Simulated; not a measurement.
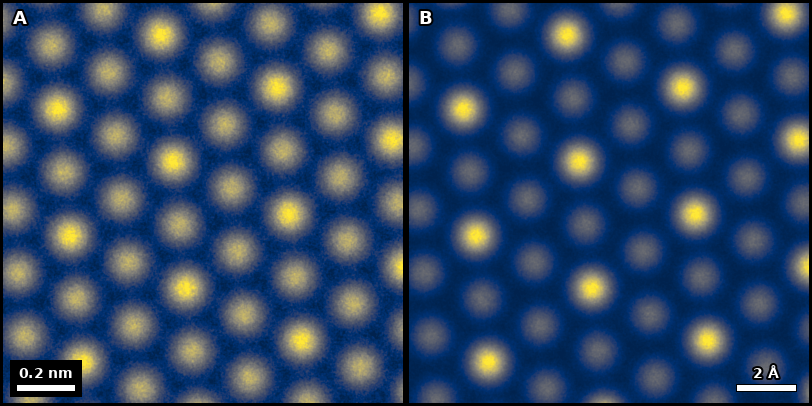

Two simulated images of the same area of Si7Ge (P-43m, No. 215) along [111], with a probe of 1.02 Å. One is incoherent Z contrast (Z^1.7 per atom), the other the projected potential of neutral atoms blurred by the probe (iDPC-like, thin sample). Brightness is counted from the darkest point of the image. Shot noise was added. Structure used: the end point of a relaxation with the program, DFT PBE+D3(BJ), scalar-relativistic, plane waves, PAW.

Which panel is which, and how can one tell?

Answer. B is the Z-contrast image and A the potential image. The columns of 2 Si per repeat reach about 38 % of the brightest peak (1 Ge + 1 Si) in B but about 74 % in A, mainly since the potential grows much more slowly with atomic number.

The PBE+D3(BJ) cell relaxation behind this (8 atoms in its input) took 62 s (wall time) on one thread of Arm Neoverse V2, with a peak memory of 0.44 GiB. The host was shared, so the time is rough. The program was a development build.
